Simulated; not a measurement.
Structure data:

Space group P6_3mc (No. 186). a = 3.315 Å, b = 3.315 Å, c = 5.118 Å, α = 90.00°, β = 90.00°, γ = 120.00°
```tsv
atom	site	symmetry	x	y	z
Mg	2b	3m.	0.3333	0.6667	0.0062
O	2b	3m.	0.3333	0.6667	0.3984
```

> Say what kind of structure these coordinates give.

The stoichiometry is MgO. The atoms follow space group P6_3mc (No. 186); the Bravais lattice is primitive hexagonal. It belongs to the family called wurtzite. Atoms per cell: 4 (2 Mg, 2 O). Each Mg is bonded to four O in a tetrahedral arrangement at 1.99 to 2.01 Å. Around each O lie four Mg in a tetrahedral arrangement at 1.99 to 2.01 Å. The bonds build a three-dimensional framework.

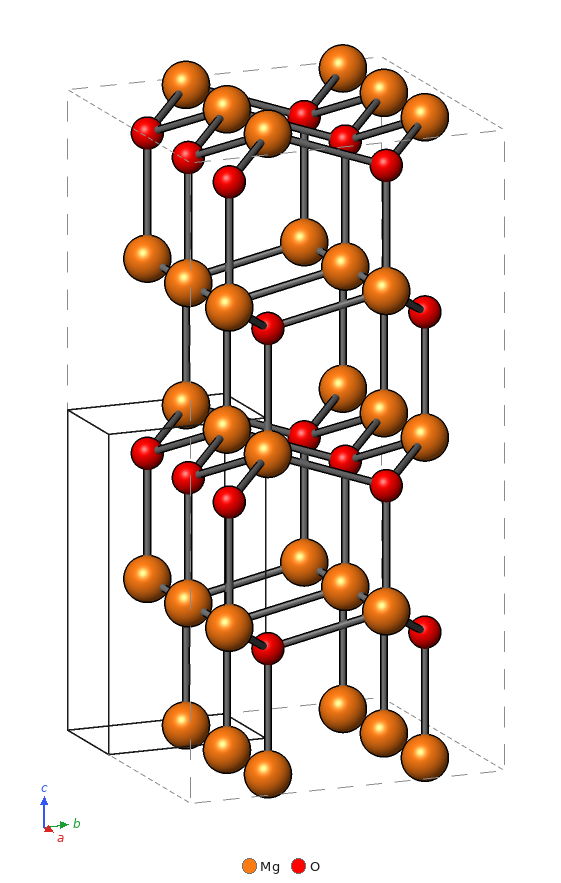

The crystal in a ball-and-stick representation, seen slightly off an axis. The structure is repeated 3×2×2 times; solid lines mark one conventional unit cell.

It goes back to a structure based on an entry of the Materials Project. The geometry was optimised with DFT PBE, scalar-relativistic, plane waves, PAW.

Cost: a run of the PBE cell relaxation behind this (4 atoms in its input) took 15 s (wall time) on 4 threads of Intel Xeon Platinum 8259CL (Skylake/Cascade Lake), with a peak memory of 0.47 GiB. The host was shared with other jobs. The program was a development build.
